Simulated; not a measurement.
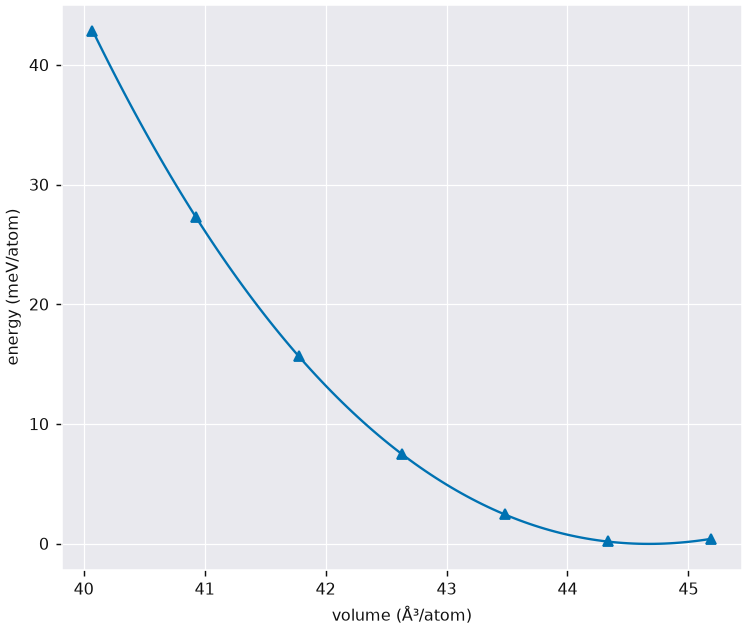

The picture above shows the energy against volume.

Computed with an electronic-structure code: all-electron LAPW DFT, no spin polarisation; energies at scaled volumes of the given cell, shape and fractions fixed, counted from the fit's minimum, third-order Birch-Murnaghan fit. Level: r2SCAN.

### For which of these solids was it computed?
A. Si₂Mo, I4/mmm (No. 139)
B. Be, P6_3/mmc (No. 194)
C. I, Cmce (No. 64)

C, I: energy from 0.19 meV/atom to 42.84 meV/atom, V0 44.67 Å³/atom, B0 23.5 GPa. The others give: Be, energy from 0.04 meV/atom to 19.88 meV/atom, V0 7.914 Å³/atom, B0 124 GPa; Si₂Mo, energy from 0.38 meV/atom to 36.86 meV/atom, V0 13.33 Å³/atom, B0 223 GPa.

For Be, limits of the calculation: the atomic fractions, and in a volume scan the shape, are frozen while scaling, which makes layered, chain and framework solids too stiff.

For I, limits of the calculation: the atomic fractions, and in a volume scan the shape, are frozen while scaling, which makes layered, chain and framework solids too stiff.

For Si₂Mo, limits of the calculation: the atomic fractions, and in a volume scan the shape, are frozen while scaling, which makes layered, chain and framework solids too stiff.

Cost: 3 timed runs behind this (r2SCAN equation of state; inputs of 2 to 4 atoms) needed 19 s to 3.3 min of wall time each, on 1 to 2 threads of Arm Neoverse V2 or Intel Xeon Platinum 8488C (Sapphire Rapids). The hosts were shared, and the program was a development build.
